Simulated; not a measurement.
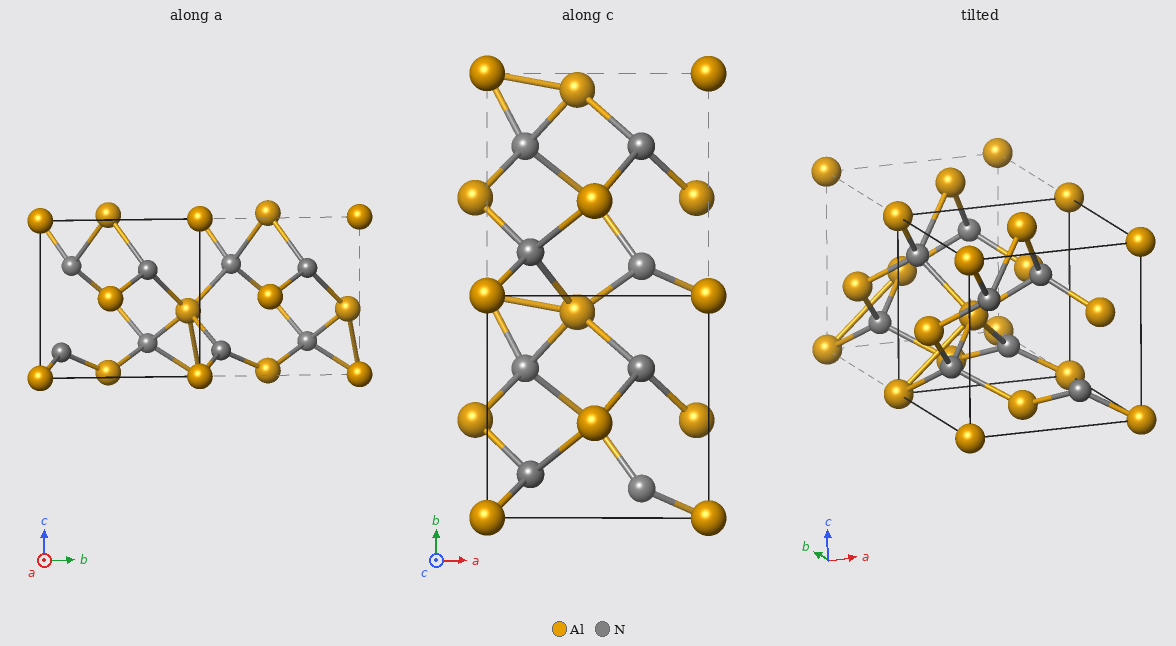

Drawn in the ball-and-stick manner and seen along the a axis, along the c axis and slightly off an axis. The solid frame is a single unit cell within a 1×2×1 block.

- The solid is AlN.
- Apart from translations it has no symmetry (space group P1).
- With Z = 4, the cell contains 4 Al, 4 N.

Starting structure: a structure listed in the Materials Project. The cell was then strained or its atoms displaced on purpose. It went into a calculation with the program.

At this level of theory the cell isn't at rest (compressed, at 20 GPa and force components up to 5.7 eV/Å), so its distances can differ from those at equilibrium, the more so the softer the solid.

Cost: the PBE single point behind this (8 atoms in its input) took 7.8 s of wall time on 2 threads of Arm Neoverse V2, with a peak memory of 0.42 GiB. The host was shared, and the program was a development build.
